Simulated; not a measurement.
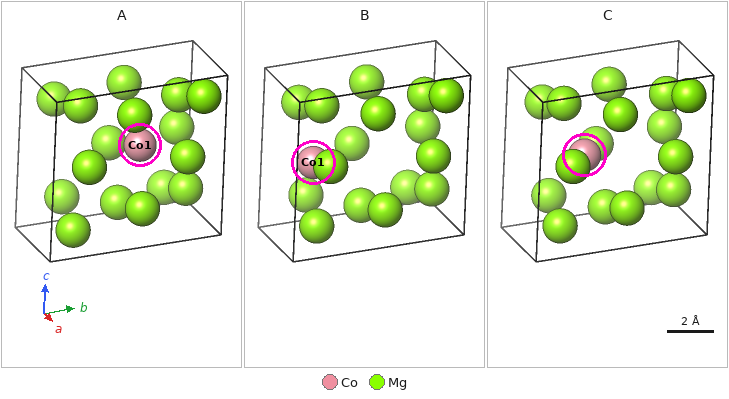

3 geometries from a converged minimum-energy path of a defect cell of composition Mg$_{16}$Co (17 atoms in the cell), shuffled. Style: spheres-only. Shown: the simulation cell (origin moved), slightly off an axis. The moving atom is ringed, with any periodic copies.

The calculation used an electronic-structure code, DFT PBE, scalar-relativistic, plane waves, PAW. Settings: plane-wave cutoff 420 eV; k-point mesh 3 × 3 × 3; Gaussian smearing 0.1 eV; spin collinear; 5 movable images; climbing image.

**Which of them lies highest in energy?**

C. In order along the path, whose images run from 0 to 6: B (image 1, +0.30 eV), C (image 3, +1.04 eV), A (image 6, 0.00 eV). The Co atom travels furthest, 3.79 Å from end to end, roughly along +b, on a straight line. At the highest image its nearest neighbour (Mg) is 2.72 Å away, against 2.81 Å at the start, and the surrounding atoms stand up to 0.26 Å off the mean of their end positions.

Limits of the set-up: the periodic images lie only 7.6 Å apart, so the values are limited by the cell's size.

Cost: 27 min on 4 threads of Intel(R) Xeon(R) Platinum 8375C CPU @ 2.90GHz (Ice Lake), with other jobs on the host, peak memory 5 GiB.
